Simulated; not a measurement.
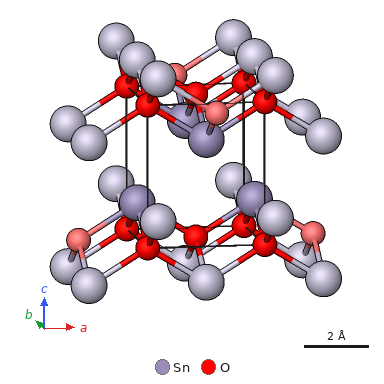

Shown here is a ball-and-stick view of the crystal, taken slightly off an axis. The edges of the conventional unit cell are marked. Outside the box, the atoms bonded to those within are drawn, in fainter colours.

Lattice parameters: a = 3.76 Å, b = 3.76 Å, c = 4.57 Å, α = 90.00°, β = 90.00°, γ = 90.00°.

Contacts drawn as bonds: O–Sn up to 2.67 Å (cut-off distances).

Q: What is the chemical formula?

A: SnO. The cell holds 2 Sn, 2 O, counting shared atoms by their share.

Q: Identify the space group.

A: P4/nmm (No. 129), with Sn on 2c and O on 2a.

Q: What is the coordination of O?

A: Each O has four Sn in a distorted tetrahedral arrangement at about 2.2 Å.

Q: What is Sn bonded to?

A: Four O at about 2.2 Å.

Q: How far does the bonding extend?

A: The contacts within bonding distance build SnO layers parallel to (001).

The structure comes from a structure listed in the Materials Project. It was relaxed with the program, DFT r2SCAN, scalar-relativistic, plane waves, PAW under a constraint or pressure on the cell, so some stress remains.

At this level of theory the run's own cell isn't at rest (compressed, at 4 GPa), so its distances can differ from those at equilibrium, the more so the softer the solid.

Timing: the run behind this (4 atoms in its input) needed 4.6 min (wall time) on one thread of Intel Xeon at 2.5 GHz (Skylake/Cascade Lake), with a peak memory of 0.63 GiB. Launch command: `dft run input.yaml --threads 1 --pin off --max-ram 2560MiB --backend cpu --events-out ev --progress --plain --runs-dir out`. The host was shared, so the time is rough. The program was a development build.
